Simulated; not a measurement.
System: CdI2-type MgCl2, space group P-3m1 (No. 164), 3 atoms in the cell, relaxed with r2SCAN+rVV10; a = 3.623 Å, c = 5.837 Å (hexagonal axes). Starting point: PBE, built-in PAW set, no spin polarisation, no spin-orbit coupling, 6×6×4 k mesh, 420 eV cutoff, fixed occupations. Many-body step: G0W0 with empty bands 198, screening cutoff 120 eV and frequency treatment contour deformation.

In PBE the smallest gap over these k points is 5.55 eV, with direct gaps of 5.55 eV at Γ, 7.03 eV at A and 7.33 eV at M.

**What does G0W0 give?**

Over the k points that were corrected, the smallest gap goes from 5.55 eV in PBE (direct at Γ) to 8.02 eV in G0W0 (direct at Γ), a change of +2.47 eV (+44 %). Counted from the valence top, the lowest empty level moves by +2.47 eV at Γ, +2.68 eV at A and +2.73 eV at M; over the 17 points that were corrected the shifts run from +2.47 to +3.06 eV: a spread of 0.59 eV on a mean of 2.75 eV, so one scissor shift doesn't describe this level. The top filled level also moves against the valence top, by −0.15 eV at K. The quasiparticle weight (renormalisation factor) lies between 0.80 and 0.85 for the top filled and first empty levels.

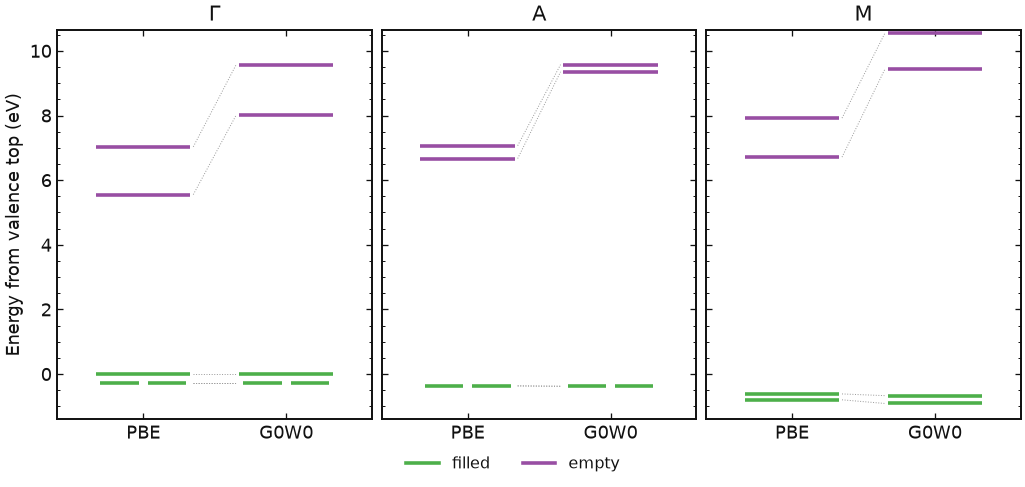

Levels at Γ, A and M in PBE and in G0W0, each set counted from its own valence top. Degenerate partners of corrected states are drawn at the same energy.

| k point | PBE direct gap (eV) | G0W0 direct gap (eV) |
| --- | --- | --- |
| Γ | 5.55 | 8.02 |
| A | 7.03 | 9.73 |
| M | 7.33 | 10.10 |

The usual form of MgCl2 is layered (CdCl2-type). Bands, cutoffs and mesh are finite, so these values aren't at the basis limit.

Cost: the run behind this (3 atoms in its input) took 3.4 min of wall time on 2 threads of Arm Neoverse V1. The command was `dft run input.yaml --threads 2 --pin off --max-ram 2211MiB --backend cpu --events-out ev --progress --plain --runs-dir out`. The host was shared, so the time is rough. The program was a development build.
